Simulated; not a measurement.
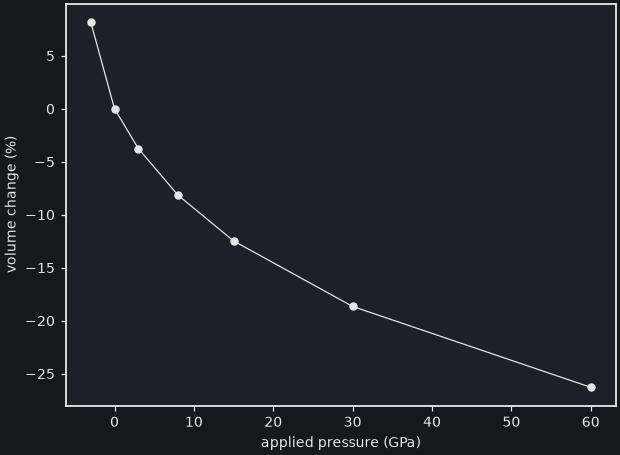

The figure shows the volume change against applied pressure.

Computed with an electronic-structure code: volume, enthalpy and cell of a crystal along a series of hydrostatic pressures at zero temperature, keeping its symmetry; changes are against the given cell; the k mesh follows the cell and the gap; plane waves with PAW datasets, Γ-centred k mesh; energies extrapolated to zero smearing. Level: PBEsol, no spin polarisation.

### For which of these solids was it computed?
A. TePt, R-3m (No. 166), 22.5 Å³/atom
B. CuPd, Pm-3m (No. 221), 13.0 Å³/atom
C. NaAg₂, Fd-3m (No. 227), 20.2 Å³/atom

A, TePt: volume change from −26.28 % to 8.20 %. The others give: NaAg₂, volume change from −26.44 % to 3.88 %; CuPd, volume change from −13.70 % to 1.17 %.

Timing: 21 timed runs behind this (inputs of 2 to 6 atoms) took 8.8 s to 4.6 min of wall time each (median 42 s), on one thread of Arm Neoverse V1 or Arm Neoverse V2. The hosts were shared, so the times are rough. The program was a development build.
